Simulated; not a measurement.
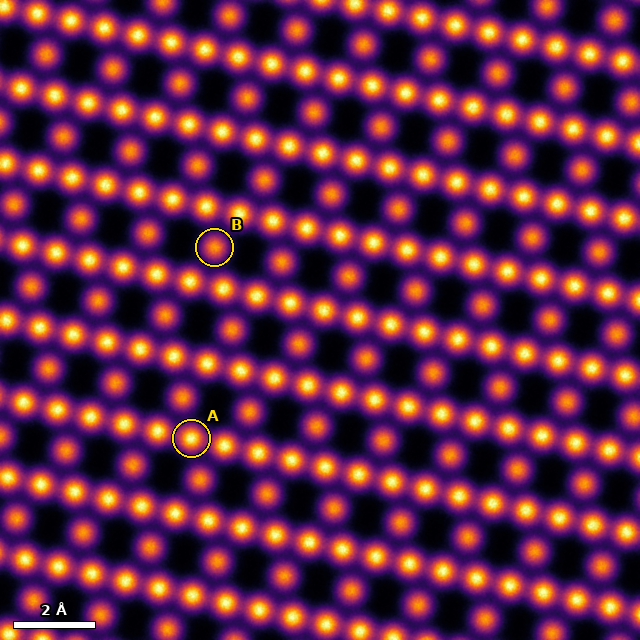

Z-contrast image of HoPt$_{2}$ (Fd-3m, No. 227) along [210]. Simulated incoherent Z contrast: every atom adds Z^1.7 spread by a probe of 0.55 Å full width; channelling and multiple scattering are left out. Shot noise was added. Atomic positions: the input geometry of an electronic-structure calculation (not necessarily at equilibrium).

Name the elements in each circled column.

A: Pt (1 Pt per 16.96 Å along the beam; the brightest kind). B: Ho (1 Ho per 16.96 Å along the beam; about 75 % of the brightest peak). Brightness is counted from the darkest point of the image.

The calculation behind this (6 atoms in its input) took 17 s (wall time) on 2 threads (processor not recorded). The program was a development build.
